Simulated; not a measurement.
Cell and atoms:

```cif
data_structure
_symmetry_space_group_name_H-M 'P 1'
_symmetry_Int_Tables_number 1
_cell_length_a 5.3570
_cell_length_b 5.7120
_cell_length_c 3.0017
_cell_angle_alpha 90.000
_cell_angle_beta 90.000
_cell_angle_gamma 90.000
_cell_volume 91.85
loop_
_atom_site_label
_atom_site_type_symbol
_atom_site_fract_x
_atom_site_fract_y
_atom_site_fract_z
_atom_site_occupancy
In1 In 0.00000 0.00000 0.00000 1
In2 In 0.50000 0.50000 0.00000 1
Sb1 Sb 0.50000 0.00000 0.83500 1
Sb2 Sb 0.00000 0.50000 0.16500 1
```

Question: Say what kind of structure these coordinates give.

Answer: The structure is one of InSb. It belongs to space group Pmmn (No. 59) and has a primitive orthorhombic lattice. It has 4 atoms to the cell (2 In, 2 Sb). Numbers of contacts at bonding distance: In 6 and Sb 6.

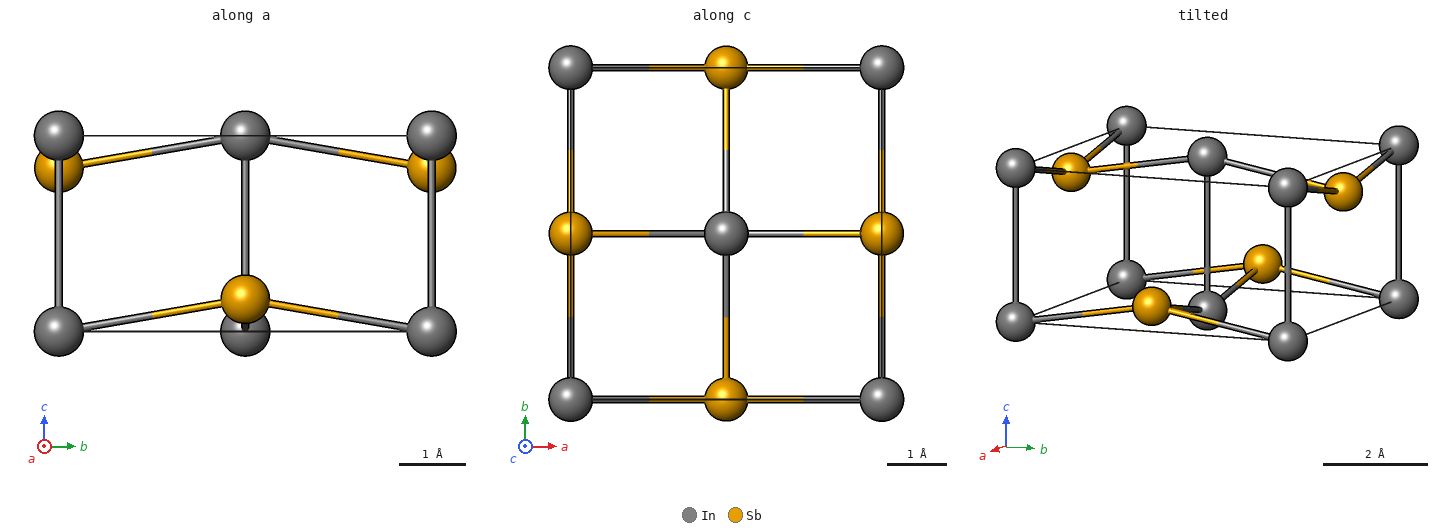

The figure gives a ball-and-stick picture of the atoms, viewed along the a axis, along the c axis and slightly off an axis. The conventional unit cell is drawn as a box. Colours: indium grey, antimony orange.

The model was built from a structure as deposited in the Crystallography Open Database. The cell was then strained or its atoms displaced on purpose. A calculation with the program used it as input.

At this level of theory the cell isn't at rest (compressed, at 20 GPa and force components up to 0.7 eV/Å), so its distances can differ from those at equilibrium, the more so the softer the solid.

Cost: the run behind this (4 atoms in its input) took 2.4 min on one thread of Arm Neoverse V1, with a peak memory of 0.98 GiB. The command was `dft run input.yaml --threads 1 --pin off --max-ram 4096MiB --backend cpu --events-out ev --progress --plain --runs-dir out`. The host was shared with other jobs. The program was a development build.
